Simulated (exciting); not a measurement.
# Ti (Im-3m) in exciting: reference runs

Aim: a first look at Ti with PBEsol, on the cell as given and on a disturbed one, and energy against volume gives the equilibrium volume and stiffness.

All numbers are computed with exciting sodium; they aren't measurements. Logs are shortened: lines on timing, memory, paths and dates and some standing lists are left out, and cuts for length are marked.

### 1 The structure

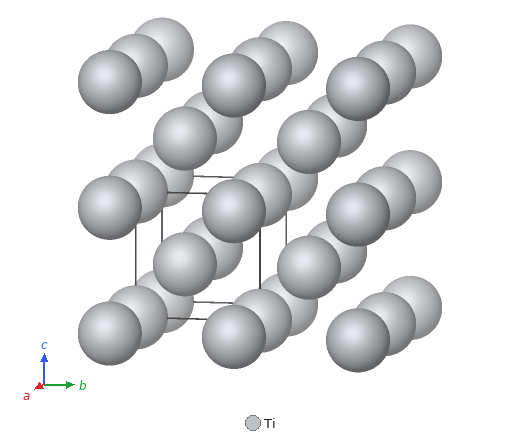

The structure, seen slightly off an axis (titanium light grey).

This isn't the form of Ti at room conditions, which is hcp.

### 2 Single point, PBEsol

input.xml

```xml
<input>
  <title>Ti</title>
  <structure speciespath="./" tshift="false">
    <crystal scale="1">
      <basevect>-3.101040570511 3.101040570511 3.101040570511</basevect>
      <basevect>3.101040570511 -3.101040570511 3.101040570511</basevect>
      <basevect>3.101040570511 3.101040570511 -3.101040570511</basevect>
    </crystal>
    <species speciesfile="Ti.xml" rmt="2">
      <atom coord="0.000000000000 0.000000000000 0.000000000000"/>
    </species>
  </structure>
  <groundstate do="fromscratch" ngridk="11 11 11" rgkmax="9" gmaxvr="14" lmaxapw="10" lmaxmat="10" lmaxvr="8" xctype="GGA_PBE_SOL" stype="Fermi Dirac" swidth="0.00183747" nempty="12" ValenceRelativity="iora*" epsengy="1e-05" epspot="1e-05" maxscl="60" tforce="true" outputlevel="normal"/>
</input>
```

Potentials or basis: all-electron LAPW+lo, shipped species files, valence relativity iora*.

Command:

```sh
OMP_NUM_THREADS=1 exciting_smp
```

INFO.OUT:

```text
================================================================================
EXCITING SODIUM started
[... 10 lines left out ...]

 Lattice vectors (cartesian) :
     -3.1010405705      3.1010405705      3.1010405705
      3.1010405705     -3.1010405705      3.1010405705
      3.1010405705      3.1010405705     -3.1010405705

 Reciprocal lattice vectors (cartesian) :
      0.0000000000      1.0130769276      1.0130769276
      1.0130769276      0.0000000000      1.0130769276
      1.0130769276      1.0130769276      0.0000000000

 Unit cell volume                           :     119.2840388755
 Brillouin zone volume                      :       2.0794920744

 Species :    1 (Ti)
     parameters loaded from                 :    Ti.xml
     name                                   :    titanium
     nuclear charge                         :     -22.00000000
     electronic charge                      :      22.00000000
     atomic mass                            :   87256.20311000
     muffin-tin radius                      :       2.00000000
     # of radial points in muffin-tin       :     350

     atomic positions (lattice) :
       1 :   0.00000000  0.00000000  0.00000000

 Total number of atoms per unit cell        :       1

 Spin treatment                             :    spin-unpolarised

 Number of Bravais lattice symmetries       :      48
 Number of crystal symmetries               :      48

 k-point grid                               :      11   11   11
 Total number of k-points                   :      56
 k-point set is reduced with crystal symmetries

 R^MT_min * |G+k|_max (rgkmax)              :       9.00000000
 Species with R^MT_min                      :       1 (Ti)
 Maximum |G+k| for APW functions            :       4.50000000
 Maximum |G| for potential and density      :      14.00000000

 G-vector grid sizes                        :      24    24    24
 Total number of G-vectors                  :    5473

 Maximum angular momentum used for
     APW functions                          :      10
     computing H and O matrix elements      :      10
     potential and density                  :       8
     inner part of muffin-tin               :       2

 Total nuclear charge                       :     -22.00000000
 Total electronic charge                    :      22.00000000
 Total core charge                          :      10.00000000
 Total valence charge                       :      12.00000000

 Number of empty states                     :      12
 Total number of valence states             :      19

 Maximum Hamiltonian size                   :     207
 Maximum number of plane-waves              :     194
 Total number of local-orbitals             :      13

 Exchange-correlation type                  :      22
[... 23 lines left out ...]
+ SCF iteration number :    1                                                  +
++++++++++++++++++++++++++++++++++++++++++++++++++++++++++++++++++++++++++++++++
 Total energy                               :      -850.19490379
 _______________________________________________________________
 Fermi energy                               :         0.33223545
 Kinetic energy                             :       862.15676957
 Coulomb energy                             :     -1671.27670829
 Exchange energy                            :       -39.98138896
 Correlation energy                         :        -1.09357610

 DOS at Fermi energy (states/Ha/cell)       :        74.70318569

 Electron charges :
     core                                   :        10.00000000
     core leakage                           :         0.00000006
     valence                                :        12.00000000
     interstitial                           :         2.65030888
     charge in muffin-tin spheres :
                  atom     1    Ti          :        19.34969112
     total charge in muffin-tins            :        19.34969112
     total charge                           :        22.00000000

++++++++++++++++++++++++++++++++++++++++++++++++++++++++++++++++++++++++++++++++
+ SCF iteration number :    2                                                  +
++++++++++++++++++++++++++++++++++++++++++++++++++++++++++++++++++++++++++++++++
 Total energy                               :      -852.07316765
 _______________________________________________________________
 Fermi energy                               :         0.32370510
 Kinetic energy                             :       861.20077354
 Coulomb energy                             :     -1672.11338774
 Exchange energy                            :       -40.06665956
 Correlation energy                         :        -1.09389389

 DOS at Fermi energy (states/Ha/cell)       :        80.78970407

 Electron charges :
     core                                   :        10.00000000
     core leakage                           :         0.00000006
     valence                                :        12.00000000
     interstitial                           :         2.54749504
     charge in muffin-tin spheres :
                  atom     1    Ti          :        19.45250496
     total charge in muffin-tins            :        19.45250496
     total charge                           :        22.00000000

 RMS change in effective potential (target) :  0.609692E-01  ( 0.100000E-04)
 Absolute change in total energy   (target) :   1.87826      ( 0.100000E-04)
 Charge distance                   (target) :  0.963134E-02  ( 0.100000E-04)
 Abs. change in max-nonIBS-force   (target) :   0.00000      ( 0.500000E-04)

++++++++++++++++++++++++++++++++++++++++++++++++++++++++++++++++++++++++++++++++
+ SCF iteration number :    3                                                  +
++++++++++++++++++++++++++++++++++++++++++++++++++++++++++++++++++++++++++++++++
 Total energy                               :      -852.77800770
 _______________________________________________________________
 Fermi energy                               :         0.32098632
 Kinetic energy                             :       860.83370955
 Coulomb energy                             :     -1672.41710228
 Exchange energy                            :       -40.10059903
 Correlation energy                         :        -1.09401595

 DOS at Fermi energy (states/Ha/cell)       :        80.05188432

 Electron charges :
     core                                   :        10.00000000
     core leakage                           :         0.00000006
     valence                                :        12.00000000
     interstitial                           :         2.50516657
     charge in muffin-tin spheres :
                  atom     1    Ti          :        19.49483343
     total charge in muffin-tins            :        19.49483343
     total charge                           :        22.00000000
[... 185 lines left out ...]
 DOS at Fermi energy (states/Ha/cell)       :        78.66312410

 Electron charges :
     core                                   :        10.00000000
     core leakage                           :         0.00000006
     valence                                :        12.00000000
     interstitial                           :         2.48769181
     charge in muffin-tin spheres :
                  atom     1    Ti          :        19.51230819
     total charge in muffin-tins            :        19.51230819
     total charge                           :        22.00000000

 RMS change in effective potential (target) :  0.472424E-08  ( 0.100000E-04)
 Absolute change in total energy   (target) :  0.761346E-06  ( 0.100000E-04)
 Charge distance                   (target) :  0.102094E-07  ( 0.100000E-04)
 Abs. change in max-nonIBS-force   (target) :   0.00000      ( 0.500000E-04)

++++++++++++++++++++++++++++++++++++++++++++++++++++++++++++++++++++++++++++++++
+ SCF iteration number :   11                                                  +
++++++++++++++++++++++++++++++++++++++++++++++++++++++++++++++++++++++++++++++++
 Total energy                               :      -852.86630108
 _______________________________________________________________
 Fermi energy                               :         0.32334468
 Kinetic energy                             :       860.77466825
 Coulomb energy                             :     -1672.43607917
 Exchange energy                            :       -40.11082847
 Correlation energy                         :        -1.09406169

 DOS at Fermi energy (states/Ha/cell)       :        78.66312476

 Electron charges :
     core                                   :        10.00000000
     core leakage                           :         0.00000006
     valence                                :        12.00000000
     interstitial                           :         2.48769182
     charge in muffin-tin spheres :
                  atom     1    Ti          :        19.51230818
     total charge in muffin-tins            :        19.51230818
     total charge                           :        22.00000000

 RMS change in effective potential (target) :  0.476778E-09  ( 0.100000E-04)
 Absolute change in total energy   (target) :  0.365054E-07  ( 0.100000E-04)
 Charge distance                   (target) :  0.441088E-09  ( 0.100000E-04)
 Abs. change in max-nonIBS-force   (target) :   0.00000      ( 0.500000E-04)

++++++++++++++++++++++++++++++++++++++++++++++++++++++++++++++++++++++++++++++++
| Convergency criteria checked for the last 2 iterations                       +
| Convergence targets achieved. Performing final SCF iteration                 +
++++++++++++++++++++++++++++++++++++++++++++++++++++++++++++++++++++++++++++++++
 Total energy                               :      -852.86630112
 _______________________________________________________________
 Fermi energy                               :         0.32334468
 Kinetic energy                             :       860.77466826
 Coulomb energy                             :     -1672.43607922
 Exchange energy                            :       -40.11082847
 Correlation energy                         :        -1.09406169

 DOS at Fermi energy (states/Ha/cell)       :        78.66312533

 Electron charges :
     core                                   :        10.00000000
     core leakage                           :         0.00000006
     valence                                :        12.00000000
     interstitial                           :         2.48769182
     charge in muffin-tin spheres :
                  atom     1    Ti          :        19.51230818
     total charge in muffin-tins            :        19.51230818
     total charge                           :        22.00000000

++++++++++++++++++++++++++++++++++++++++++++++++++++++++++++++++++++++++++++++++
+ Self-consistent loop stopped                                                 +
++++++++++++++++++++++++++++++++++++++++++++++++++++++++++++++++++++++++++++++++
 STATE.OUT is written

--------------------------------------------------------------------------------
- Writing atomic positions and forces                                          -
--------------------------------------------------------------------------------

 Atomic positions (lattice) :
 atom     1  Ti  :     0.00000000    0.00000000    0.00000000

 Total atomic forces including IBS (cartesian) :
 atom     1  Ti  :     0.00000000    0.00000000    0.00000000

 Atomic force components including IBS (cartesian) :
 atom     1  Ti  :     0.00000000    0.00000000    0.00000000   HF force
                 :     0.00000000    0.00000000    0.00000000   core correction
                 :     0.00000000    0.00000000    0.00000000   IBS correction

********************************************************************************
* Groundstate module stopped                                                   *
********************************************************************************

--------------------------------------------------------------------------------
- CAUTION! Warnings have been written in file WARNING.OUT !                    -
--------------------------------------------------------------------------------
================================================================================
| EXCITING SODIUM stopped                                                      =
================================================================================
```

Run time: 26 s. Hardware: 1 thread of Arm Neoverse V2, shared host; peak memory 0.09 GiB.

What came out:

```yaml
Free_energy: -23207.6968 eV
Band_gap_on_the_k_mesh: none (metal or under the smearing width)
All_electrons_inside_the_program's_atomic_spheres: Ti 19.51 (radii Ti 2.0 bohr)
```

Caveat: the log's total energy holds no entropy term; the free energy is that total less TS from the occupations.

(Part 1 of 2 ends here.)
